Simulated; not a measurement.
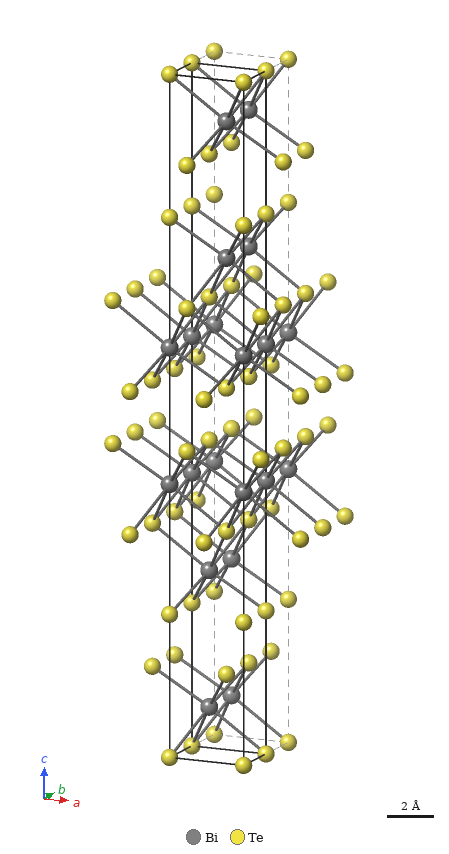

An orthographic ball-and-stick view of the structure, slightly off an axis. The picture spans 1×2×1 cells, one conventional unit cell being drawn with solid lines. A few atoms beyond the faces are included.

What structure is drawn here?

Formula: Bi$_{2}$Te$_{3}$. Space group: R-3m (No. 166). Lattice: rhombohedral (trigonal R). It has 15 atoms to the cell (6 Bi, 9 Te). Bi is linked to six Te in an octahedral arrangement at about 3.1 to 3.3 Å. Te takes two kinds of site: 3a with six Bi in an octahedral arrangement at about 3.3 Å; 6c with three Bi in a trigonal pyramidal arrangement at about 3.1 Å. The contacts within bonding distance build Bi2Te3 layers parallel to (001).

The model was built from a structure as deposited in the Crystallography Open Database. The cell was then strained or its atoms displaced on purpose. A calculation with the program used it as input.

Run time: the run behind this (5 atoms in its input) took 12 s of wall time on 2 threads of Arm Neoverse V2, with a peak memory of 0.92 GiB. The host was shared, so the time is rough. The program was a development build.
